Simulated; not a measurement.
**Ti3AlN: tests of the settings**

The task, for Ti3AlN: see how the mixing preconditioner moves the results, then sweep the SCF method.

Method: DFT PBE, scalar-relativistic, plane waves, PAW.

1 further run of the same task is left out (set aside as unsound or not needed).

## 1. The starting structure

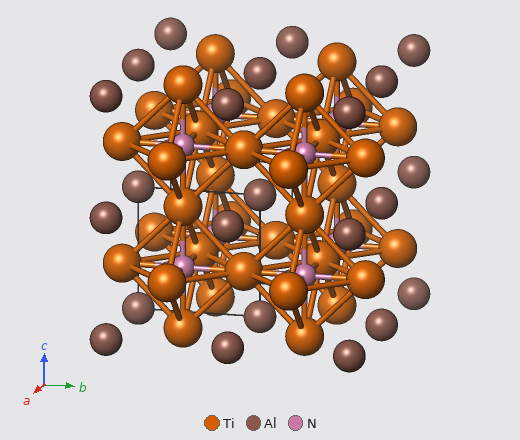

The starting structure, seen slightly off an axis (titanium orange, aluminium brown, nitrogen pink). 2×2×2 cells are drawn. Atoms on the faces are drawn again on the opposite ones.

Structure file:

```xyz
5
Lattice="4.1170 0.0000 0.0000 0.0000 4.1170 0.0000 0.0000 0.0000 4.1170" Properties=species:S:1:pos:R:3 pbc="T T T"
Ti    2.0585    0.0000    2.0585
Ti    2.0585    2.0585    0.0000
Ti    0.0000    2.0585    2.0585
Al    0.0000    0.0000    0.0000
N     2.0585    2.0585    2.0585
```

The structure comes from the Materials Project (structure only); it is used as listed.

## 2. The base input

The input, input.yaml:

```yaml
crystal:
  lattice:
    - [4.1170085867, 0.0, 0.0]
    - [0.0, 4.1170085867, 0.0]
    - [0.0, 0.0, 4.1170085867]
  atoms:
    - { symbol: Ti, position: [0.5, 0.0, 0.5] }
    - { symbol: Ti, position: [0.5, 0.5, 0.0] }
    - { symbol: Ti, position: [0.0, 0.5, 0.5] }
    - { symbol: Al, position: [0.0, 0.0, 0.0] }
    - { symbol: "N", position: [0.5, 0.5, 0.5] }
basis:
  ecutwfc: 420
kpoints:
  mp_grid: { grid: [10, 10, 10] }
hamiltonian:
  xc: pbe
scf:
  occupations: { method: gaussian, width: 0.1 }
output:
  forces: true
  stress: true
  eigenvalues: true
  populations: true
  write_density: true
  write_potential: true
  elf: true
  volumetric_format: npy
```

It was run beforehand and gave: -1685.0493 eV/atom at zero smearing, pressure 1.16 GPa, largest force 0.000 eV/Å, no gap on the mesh, in 7 SCF cycles and 11 s.

## 3. Mixing preconditioner: none

Edit input.yaml of step 2 so:

```diff
@@ -19,2 +19,6 @@
   occupations: { method: gaussian, width: 0.1 }
+  mixing: { preconditioner: none }
+  max_iter: 120
+  lower_state_search: "off"
+  initial_density: { chi_scale: 0, normalization: atom }
 output:
@@ -23,6 +27 @@
   eigenvalues: true
-  populations: true
-  write_density: true
-  write_potential: true
-  elf: true
-  volumetric_format: npy
```

Started as:

```sh
> dft run input.yaml --threads 1 --pin off --max-ram 2560MiB --backend cpu --events-out ev --progress --plain --runs-dir out
```

Standard output, cut to the lines that bear on the results:

```text
Warning: RAYON_NUM_THREADS=1 ignored (pool sized by the plan → 1); use --threads N
[...]
Pseudopotentials: kind: paw
Pseudopotential: Ti, paw, valence charge 12, recommended cutoff 420 eV (normal), Ti.paw
Pseudopotential: Al, paw, valence charge 3, recommended cutoff 420 eV (normal), Al.paw
Pseudopotential: N, paw, valence charge 5, recommended cutoff 420 eV (normal), N.paw
Functional definition: PBE
[...]
Crystal: 5 atoms, lattice volume = 69.782 Å³
Basis set: ecut = 420 eV, 1357 PW (Γ), exchange–correlation on 60×60×60 points (8 copies of the dense FFT grid, shifted against one another)
Bands: 27, of which v1, the nominal top of the filled ones, is band 22 counted from 1 (21 counted from 0)
Symmetry: 48 space group operations
Space group: Pm-3m (ITA 221), of the structure as read, at distance tolerance 4.1e-5 Å
k-points: 56 of 1000
[...]
SCF iter   1: F=—  HF=-8428.483847 eV  |F-HF|=—  |Δ(HF+E_count)|=         —  Δρ=1.12e-1  dr2=1.24e1  ethr=3.10e-3  ⟨swp⟩=5.0  Hψ=6463  notcnv=0
[...]
SCF iter  10: F=-8425.256543 eV  HF=-8425.256543 eV  |F-HF|=6.62e-10  |Δ(HF+E_count)|=   1.14e-8  Δρ=1.92e-6  dr2=1.40e-9  ethr=2.27e-10  ⟨swp⟩=6.1  Hψ=6285  notcnv=0
[...]
SCF converged after 10 iterations
Free energy (F): -8425.256543 eV
[...]
E sigma→0 (E₀):  -8425.246436 eV
Entropy (-TS):   -0.020216 eV (-4.043 meV/atom)
Fermi energy:    13.218987 eV
[...]
--- Forces (eV/Å), atoms counted from 1 ---
  atom   1  Ti     0.00000000    -0.00000000    -0.00000000
  atom   2  Ti     0.00000000     0.00000000     0.00000000
  atom   3  Ti     0.00000000     0.00000000    -0.00000000
  atom   4  Al    -0.00000000    -0.00000000     0.00000000
  atom   5  N      0.00000000     0.00000000     0.00000000
[...]
--- Stress (GPa, compression-positive) ---
        1.162572       0.000000       0.000000
       -0.000000       1.162572      -0.000000
        0.000000       0.000000       1.162572
  P = ⅓ Tr σ = 1.1626 GPa (11.626 kbar)
--- Band table (eV; the first three rows and the last of 56) ---
  k-point 0: bands = ["-43.8539", "-43.7218", "-43.7218", "-20.3448", "-20.3448", "-20.3448", "-20.0266", "-20.0266", "-20.0266", "-19.8652", "-19.8652", "-19.8652", "-3.0465", "5.6789", "9.3946", "9.3946", "9.3946", "11.1233", "11.1233", "11.4118", "11.4118", "11.4118", "14.4429", [...]
[...]
```

It took 10 s on 1 thread of Intel Xeon Platinum 8488C (Sapphire Rapids), shared host; peak memory 0.41 GiB.

Result: -1685.0493 eV/atom at zero smearing, pressure 1.16 GPa and no gap on the mesh.

## 4. Mixing preconditioner set to kerker-dos

Edit input.yaml of step 3 so:

```diff
@@ -19,3 +19,3 @@
   occupations: { method: gaussian, width: 0.1 }
-  mixing: { preconditioner: none }
+  mixing: { preconditioner: kerker_dos }
   max_iter: 120
```

Started as:

```sh
> dft run input.yaml --threads 1 --pin off --max-ram 2560MiB --backend cpu --events-out ev --progress --plain --runs-dir out
```

Standard output, cut to the lines that bear on the results:

```text
Warning: RAYON_NUM_THREADS=1 ignored (pool sized by the plan → 1); use --threads N
[...]
[... 5 set-up lines as earlier in the session ...]
[...]
Crystal: 5 atoms, lattice volume = 69.782 Å³
Basis set: ecut = 420 eV, 1357 PW (Γ), exchange–correlation on 60×60×60 points (8 copies of the dense FFT grid, shifted against one another)
Bands: 27, of which v1, the nominal top of the filled ones, is band 22 counted from 1 (21 counted from 0)
[... 2 set-up lines as earlier in the session ...]
k-points: 56 of 1000
[...]
SCF iter   1: F=—  HF=-8428.483847 eV  |F-HF|=—  |Δ(HF+E_count)|=         —  Δρ=1.12e-1  dr2=1.24e1  ethr=3.10e-3  ⟨swp⟩=5.0  Hψ=6463  notcnv=0
[...]
SCF iter  10: F=-8425.256543 eV  HF=-8425.256543 eV  |F-HF|=2.00e-9  |Δ(HF+E_count)|=   1.25e-8  Δρ=2.54e-6  dr2=5.12e-9  ethr=2.27e-10  ⟨swp⟩=3.9  Hψ=4347  notcnv=0
[...]
SCF converged after 10 iterations
Free energy (F): -8425.256543 eV
[...]
E sigma→0 (E₀):  -8425.246436 eV
Entropy (-TS):   -0.020216 eV (-4.043 meV/atom)
Fermi energy:    13.218993 eV
[...]
--- Forces (eV/Å), atoms counted from 1 ---
  atom   1  Ti    -0.00000000    -0.00000000    -0.00000000
  atom   2  Ti    -0.00000000    -0.00000000    -0.00000000
  atom   3  Ti     0.00000000     0.00000000     0.00000000
  atom   4  Al    -0.00000000     0.00000000    -0.00000000
  atom   5  N      0.00000000    -0.00000000     0.00000000
[...]
--- Stress (GPa, compression-positive) ---
        1.162583      -0.000000       0.000000
        0.000000       1.162583      -0.000000
        0.000000      -0.000000       1.162583
  P = ⅓ Tr σ = 1.1626 GPa (11.626 kbar)
--- Band table (eV; the first three rows and the last of 56) ---
[... band rows left out ...]
[...]
```

Run time: 6.8 s. Hardware: 1 thread of Intel Xeon Platinum 8488C (Sapphire Rapids), shared host; peak memory 0.41 GiB.

Read-out: -1685.0493 eV/atom at zero smearing, pressure 1.16 GPa and no gap on the mesh.

## 5. Mixing preconditioner set to ldos

Edit input.yaml of step 4 so:

```diff
@@ -19,3 +19,3 @@
   occupations: { method: gaussian, width: 0.1 }
-  mixing: { preconditioner: kerker_dos }
+  mixing: { preconditioner: ldos }
   max_iter: 120
```

Started as:

```sh
> dft run input.yaml --threads 1 --pin off --max-ram 2560MiB --backend cpu --events-out ev --progress --plain --runs-dir out
```

Standard output, cut to the lines that bear on the results:

```text
Warning: RAYON_NUM_THREADS=1 ignored (pool sized by the plan → 1); use --threads N
[...]
[... 5 set-up lines as earlier in the session ...]
[...]
Crystal: 5 atoms, lattice volume = 69.782 Å³
Basis set: ecut = 420 eV, 1357 PW (Γ), exchange–correlation on 60×60×60 points (8 copies of the dense FFT grid, shifted against one another)
Bands: 27, of which v1, the nominal top of the filled ones, is band 22 counted from 1 (21 counted from 0)
[... 2 set-up lines as earlier in the session ...]
k-points: 56 of 1000
[...]
SCF iter   1: F=—  HF=-8428.483847 eV  |F-HF|=—  |Δ(HF+E_count)|=         —  Δρ=1.12e-1  dr2=1.24e1  ethr=3.10e-3  ⟨swp⟩=5.0  Hψ=6463  notcnv=0
[...]
SCF iter   8: F=-8425.256543 eV  HF=-8425.256543 eV  |F-HF|=3.75e-10  |Δ(HF+E_count)|=   7.31e-8  Δρ=3.17e-6  dr2=3.25e-9  ethr=2.27e-10  ⟨swp⟩=5.9  Hψ=6329  notcnv=0
[...]
SCF converged after 8 iterations
Free energy (F): -8425.256543 eV
[...]
E sigma→0 (E₀):  -8425.246436 eV
Entropy (-TS):   -0.020216 eV (-4.043 meV/atom)
Fermi energy:    13.218974 eV
[...]
--- Forces (eV/Å), atoms counted from 1 ---
  atom   1  Ti    -0.00000000    -0.00000000     0.00000000
  atom   2  Ti     0.00000000    -0.00000000    -0.00000000
  atom   3  Ti     0.00000000     0.00000000     0.00000000
  atom   4  Al     0.00000000    -0.00000000     0.00000000
  atom   5  N     -0.00000000     0.00000000     0.00000000
[...]
--- Stress (GPa, compression-positive) ---
        1.162601       0.000000       0.000000
       -0.000000       1.162601      -0.000000
        0.000000       0.000000       1.162601
  P = ⅓ Tr σ = 1.1626 GPa (11.626 kbar)
--- Band table (eV; the first three rows and the last of 56) ---
[... band rows left out ...]
[...]
```

Wall time 7.2 s (1 thread of Intel Xeon Platinum 8488C (Sapphire Rapids), shared host); peak memory 0.41 GiB.

Result: -1685.0493 eV/atom at zero smearing, pressure 1.16 GPa and no gap on the mesh.

## 6. Mixing preconditioner: local-kerker

Edit input.yaml of step 5 so:

```diff
@@ -19,3 +19,3 @@
   occupations: { method: gaussian, width: 0.1 }
-  mixing: { preconditioner: ldos }
+  mixing: { preconditioner: local_kerker }
   max_iter: 120
```

Started as:

```sh
> dft run input.yaml --threads 1 --pin off --max-ram 2560MiB --backend cpu --events-out ev --progress --plain --runs-dir out
```

Standard output, cut to the lines that bear on the results:

```text
Warning: RAYON_NUM_THREADS=1 ignored (pool sized by the plan → 1); use --threads N
[...]
[... 5 set-up lines as earlier in the session ...]
[...]
Crystal: 5 atoms, lattice volume = 69.782 Å³
Basis set: ecut = 420 eV, 1357 PW (Γ), exchange–correlation on 60×60×60 points (8 copies of the dense FFT grid, shifted against one another)
Bands: 27, of which v1, the nominal top of the filled ones, is band 22 counted from 1 (21 counted from 0)
[... 2 set-up lines as earlier in the session ...]
k-points: 56 of 1000
[...]
SCF iter   1: F=—  HF=-8428.483847 eV  |F-HF|=—  |Δ(HF+E_count)|=         —  Δρ=1.12e-1  dr2=1.24e1  ethr=3.10e-3  ⟨swp⟩=5.0  Hψ=6463  notcnv=0
[...]
SCF iter   8: F=-8425.256543 eV  HF=-8425.256543 eV  |F-HF|=2.52e-9  |Δ(HF+E_count)|=   1.65e-8  Δρ=2.69e-6  dr2=4.35e-9  ethr=2.27e-10  ⟨swp⟩=5.4  Hψ=5461  notcnv=0
[...]
SCF converged after 8 iterations
Free energy (F): -8425.256543 eV
[...]
E sigma→0 (E₀):  -8425.246436 eV
Entropy (-TS):   -0.020216 eV (-4.043 meV/atom)
Fermi energy:    13.218992 eV
[...]
--- Forces (eV/Å), atoms counted from 1 ---
  atom   1  Ti     0.00000000    -0.00000000     0.00000000
  atom   2  Ti     0.00000000     0.00000000     0.00000000
  atom   3  Ti     0.00000000     0.00000000     0.00000000
  atom   4  Al    -0.00000000     0.00000000     0.00000000
  atom   5  N      0.00000000    -0.00000000     0.00000000
[...]
--- Stress (GPa, compression-positive) ---
        1.162544       0.000000       0.000000
       -0.000000       1.162544       0.000000
        0.000000       0.000000       1.162544
  P = ⅓ Tr σ = 1.1625 GPa (11.625 kbar)
--- Band table (eV; the first three rows and the last of 56) ---
[... band rows left out ...]
[...]
```

It took 8 s on 1 thread of Intel Xeon Platinum 8488C (Sapphire Rapids), shared host; peak memory 0.41 GiB.

Read-out: -1685.0493 eV/atom at zero smearing, pressure 1.16 GPa and no gap on the mesh.

## 7. What the mixing preconditioner changes

Each run starts from the atoms' densities, without the program's better default start.

| mixing preconditioner | converged | SCF cycles | energy above the lowest (meV/atom) | CPU time |
| --- | --- | --- | --- | --- |
| none | yes | 10 | 0.00 | 10 s |
| kerker-dos | yes | 10 | 0.00 | 6.8 s |
| ldos | yes | 8 | 0.00 | 7.2 s |
| local-kerker | yes | 8 | 0.00 | 8 s |

The times were taken beside other jobs on the same host; read them as orders of magnitude.

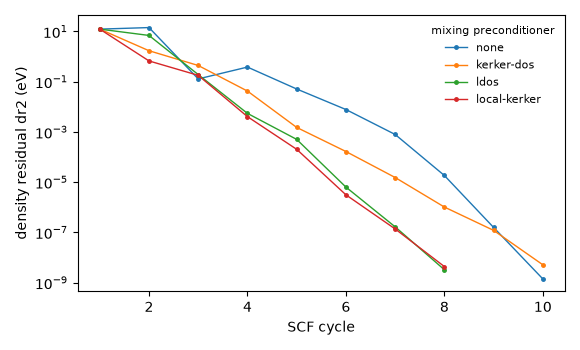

Density residual by cycle (the first 60 at most).

## 8. SCF method: broyden

Edit input.yaml of step 6 so:

```diff
@@ -19,3 +19,3 @@
   occupations: { method: gaussian, width: 0.1 }
-  mixing: { preconditioner: local_kerker }
+  mixing: { algorithm: broyden }
   max_iter: 120
```

Started as:

```sh
> dft run input.yaml --threads 1 --pin off --max-ram 2560MiB --backend cpu --events-out ev --progress --plain --runs-dir out
```

Standard output, cut to the lines that bear on the results:

```text
Warning: RAYON_NUM_THREADS=1 ignored (pool sized by the plan → 1); use --threads N
[...]
[... 5 set-up lines as earlier in the session ...]
[...]
Crystal: 5 atoms, lattice volume = 69.782 Å³
Basis set: ecut = 420 eV, 1357 PW (Γ), exchange–correlation on 60×60×60 points (8 copies of the dense FFT grid, shifted against one another)
Bands: 27, of which v1, the nominal top of the filled ones, is band 22 counted from 1 (21 counted from 0)
[... 2 set-up lines as earlier in the session ...]
k-points: 56 of 1000
[...]
SCF converged after 10 iterations
Stability not checked: this state was not tested for a lower state beside it, because the mixer in use, unlike msr1, does not test its closes by its own steps (another_mixer; see scf.mixing.algorithm and scf.lower_state_search)
Free energy (F): -8425.256543 eV
[...]
E sigma→0 (E₀):  -8425.246436 eV
Entropy (-TS):   -0.020215 eV (-4.043 meV/atom)
Fermi energy:    13.218932 eV
[...]
--- Forces (eV/Å), atoms counted from 1 ---
  atom   1  Ti    -0.00000000    -0.00000000    -0.00000000
  atom   2  Ti    -0.00000000     0.00000000     0.00000000
  atom   3  Ti     0.00000000     0.00000000     0.00000000
  atom   4  Al    -0.00000000     0.00000000     0.00000000
  atom   5  N      0.00000000     0.00000000     0.00000000
[...]
--- Stress (GPa, compression-positive) ---
        1.162143      -0.000000       0.000000
       -0.000000       1.162143      -0.000000
        0.000000       0.000000       1.162143
  P = ⅓ Tr σ = 1.1621 GPa (11.621 kbar)
--- Band table (eV; the first three rows and the last of 56) ---
[... band rows left out ...]
[...]
```

Run time: 8.9 s. Hardware: 1 thread of Intel Xeon Platinum 8488C (Sapphire Rapids), shared host; peak memory 0.41 GiB.

Result: -1685.0493 eV/atom at zero smearing, pressure 1.16 GPa and no gap on the mesh.

## 9. SCF method set to msr1

Edit input.yaml of step 8 so:

```diff
@@ -19,3 +19,3 @@
   occupations: { method: gaussian, width: 0.1 }
-  mixing: { algorithm: broyden }
+  mixing: { algorithm: msr1 }
   max_iter: 120
```

Started as:

```sh
> dft run input.yaml --threads 1 --pin off --max-ram 2560MiB --backend cpu --events-out ev --progress --plain --runs-dir out
```

Standard output, cut to the lines that bear on the results:

```text
Warning: RAYON_NUM_THREADS=1 ignored (pool sized by the plan → 1); use --threads N
[...]
[... 5 set-up lines as earlier in the session ...]
[...]
Crystal: 5 atoms, lattice volume = 69.782 Å³
Basis set: ecut = 420 eV, 1357 PW (Γ), exchange–correlation on 60×60×60 points (8 copies of the dense FFT grid, shifted against one another)
Bands: 27, of which v1, the nominal top of the filled ones, is band 22 counted from 1 (21 counted from 0)
[... 2 set-up lines as earlier in the session ...]
k-points: 56 of 1000
[...]
SCF iter   1: F=—  HF=-8428.483847 eV  |F-HF|=—  |Δ(HF+E_count)|=         —  Δρ=1.12e-1  dr2=1.24e1  ethr=3.10e-3  ⟨swp⟩=5.0  Hψ=6463  notcnv=0
[...]
SCF iter   8: F=-8425.256543 eV  HF=-8425.256543 eV  |F-HF|=4.81e-8  |Δ(HF+E_count)|=   4.85e-8  Δρ=1.16e-5  dr2=9.51e-8  ethr=2.27e-10  ⟨swp⟩=4.3  Hψ=6716  notcnv=0
[...]
SCF converged after 8 iterations
Free energy (F): -8425.256543 eV
[...]
E sigma→0 (E₀):  -8425.246435 eV
Entropy (-TS):   -0.020216 eV (-4.043 meV/atom)
Fermi energy:    13.218917 eV
[...]
--- Forces (eV/Å), atoms counted from 1 ---
  atom   1  Ti    -0.00000000    -0.00000000     0.00000000
  atom   2  Ti     0.00000000    -0.00000000    -0.00000000
  atom   3  Ti     0.00000000    -0.00000000     0.00000000
  atom   4  Al    -0.00000000     0.00000000    -0.00000000
  atom   5  N      0.00000000     0.00000000     0.00000000
[...]
--- Stress (GPa, compression-positive) ---
        1.162220       0.000000       0.000000
        0.000000       1.162220       0.000000
        0.000000      -0.000000       1.162220
  P = ⅓ Tr σ = 1.1622 GPa (11.622 kbar)
--- Band table (eV; the first three rows and the last of 56) ---
[... band rows left out ...]
[...]
```

Wall time 6.5 s (1 thread of Intel Xeon Platinum 8488C (Sapphire Rapids), shared host); peak memory 0.4 GiB.

Result: -1685.0493 eV/atom at zero smearing, pressure 1.16 GPa and no gap on the mesh.

## 10. SCF method set to direct-min

Edit input.yaml of step 9 so:

```diff
@@ -19,6 +19,3 @@
   occupations: { method: gaussian, width: 0.1 }
-  mixing: { algorithm: msr1 }
-  max_iter: 120
-  lower_state_search: "off"
-  initial_density: { chi_scale: 0, normalization: atom }
+  algorithm: direct_min
 output:
```

Started as:

```sh
> dft run input.yaml --threads 1 --pin off --max-ram 2560MiB --backend cpu --events-out ev --progress --plain --runs-dir out
```

Standard output, cut to the lines that bear on the results:

```text
Warning: RAYON_NUM_THREADS=1 ignored (pool sized by the plan → 1); use --threads N
[...]
[... 5 set-up lines as earlier in the session ...]
[...]
Crystal: 5 atoms, lattice volume = 69.782 Å³
Basis set: ecut = 420 eV, 1357 PW (Γ), exchange–correlation on 60×60×60 points (8 copies of the dense FFT grid, shifted against one another)
Bands: 27, of which v1, the nominal top of the filled ones, is band 22 counted from 1 (21 counted from 0)
[... 2 set-up lines as earlier in the session ...]
k-points: 56 of 1000
[...]
SCF converged after 7 iterations
Stability not checked: this state was not tested for a lower state beside it, because a direct minimisation reached the state, and no test of it is asked (direct_minimisation; see scf.lower_state_search)
Free energy (F): -8425.256543 eV
[...]
E sigma→0 (E₀):  -8425.246436 eV
Entropy (-TS):   -0.020216 eV (-4.043 meV/atom)
Fermi energy:    13.218958 eV
[...]
--- Forces (eV/Å), atoms counted from 1 ---
  atom   1  Ti     0.00000000    -0.00000000     0.00000000
  atom   2  Ti     0.00000000    -0.00000000     0.00000000
  atom   3  Ti     0.00000000    -0.00000000     0.00000000
  atom   4  Al     0.00000000     0.00000000     0.00000000
  atom   5  N      0.00000000    -0.00000000    -0.00000000
[...]
--- Stress (GPa, compression-positive) ---
        1.162428      -0.000000       0.000000
        0.000000       1.162428       0.000000
       -0.000000      -0.000000       1.162428
  P = ⅓ Tr σ = 1.1624 GPa (11.624 kbar)
--- Band table (eV; the first three rows and the last of 56) ---
[... band rows left out ...]
[...]
```

It took 26 s on 1 thread of Intel Xeon Platinum 8488C (Sapphire Rapids), shared host; peak memory 0.56 GiB.

Read-out: -1685.0493 eV/atom at zero smearing, pressure 1.16 GPa and no gap on the mesh.

## 11. SCF method: davidson

Edit input.yaml of step 10 so:

```diff
@@ -19,3 +19,3 @@
   occupations: { method: gaussian, width: 0.1 }
-  algorithm: direct_min
+  eigensolver: { kind: davidson }
 output:
```

Started as:

```sh
> dft run input.yaml --threads 1 --pin off --max-ram 2560MiB --backend cpu --events-out ev --progress --plain --runs-dir out
```

Standard output, cut to the lines that bear on the results:

```text
Warning: RAYON_NUM_THREADS=1 ignored (pool sized by the plan → 1); use --threads N
[...]
[... 5 set-up lines as earlier in the session ...]
[...]
Crystal: 5 atoms, lattice volume = 69.782 Å³
Basis set: ecut = 420 eV, 1357 PW (Γ), exchange–correlation on 60×60×60 points (8 copies of the dense FFT grid, shifted against one another)
Bands: 27, of which v1, the nominal top of the filled ones, is band 22 counted from 1 (21 counted from 0)
[... 2 set-up lines as earlier in the session ...]
k-points: 56 of 1000
[...]
the search or the solves at the SCF's close may have found levels that the self-consistency loop had missed (the run counts none). By its estimate they hold under 1e-12 electrons; where the run keeps them, the occupations were computed again with them
[...]
SCF converged after 7 iterations
Free energy (F): -8425.256543 eV
[...]
E sigma→0 (E₀):  -8425.246435 eV
Entropy (-TS):   -0.020216 eV (-4.043 meV/atom)
Fermi energy:    13.218978 eV
[...]
--- Forces (eV/Å), atoms counted from 1 ---
  atom   1  Ti     0.00000000    -0.00000000     0.00000000
  atom   2  Ti     0.00000000     0.00000000     0.00000000
  atom   3  Ti     0.00000000     0.00000000     0.00000000
  atom   4  Al    -0.00000000     0.00000000     0.00000000
  atom   5  N      0.00000000     0.00000000    -0.00000000
[...]
--- Stress (GPa, compression-positive) ---
        1.162530       0.000000       0.000000
       -0.000000       1.162530      -0.000000
        0.000000       0.000000       1.162530
  P = ⅓ Tr σ = 1.1625 GPa (11.625 kbar)
--- Band table (eV; the first three rows and the last of 56) ---
[... band rows left out ...]
[...]
```

Wall time 10 s (1 thread of Intel Xeon Platinum 8488C (Sapphire Rapids), shared host); peak memory 0.41 GiB.

Read-out: -1685.0493 eV/atom at zero smearing, pressure 1.16 GPa and no gap on the mesh.

## 12. The sweep of the SCF method side by side

Broyden and MSR1 are mixers and start from plain atomic densities here; direct minimisation and the Davidson eigensolver start from the program's default start, so the two pairs are not like for like.

| SCF method | converged | SCF cycles | energy above the lowest (meV/atom) | CPU time |
| --- | --- | --- | --- | --- |
| broyden | yes | 10 | 0.00 | 8.9 s |
| msr1 | yes | 8 | 0.00 | 6.5 s |
| direct-min | yes | 7 | 0.00 | 26 s |
| davidson | yes | 7 | 0.00 | 10 s |

Times: CPU seconds on a shared machine, a rough guide.

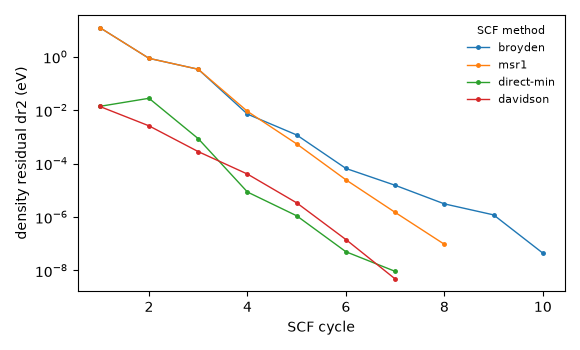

Density residual by cycle (the first 60 at most).

## 13. What came out

```
                            quantity                           value
fewest cycles, mixing preconditioner    8 with ldos and local-kerker
           fewest cycles, SCF method  7 with direct-min and davidson
```

Cycles by mixing preconditioner: 8 for ldos and local-kerker, up to 10 for none and kerker-dos. All converged runs end on the same energy: here the setting changes the path, not the answer. For the SCF method, the fewest cycles, 7, come with direct-min and davidson; the most, 10, with broyden. Cycles differ in cost: the least time, 6.5 s, goes to msr1, and the two pairs had different starts.
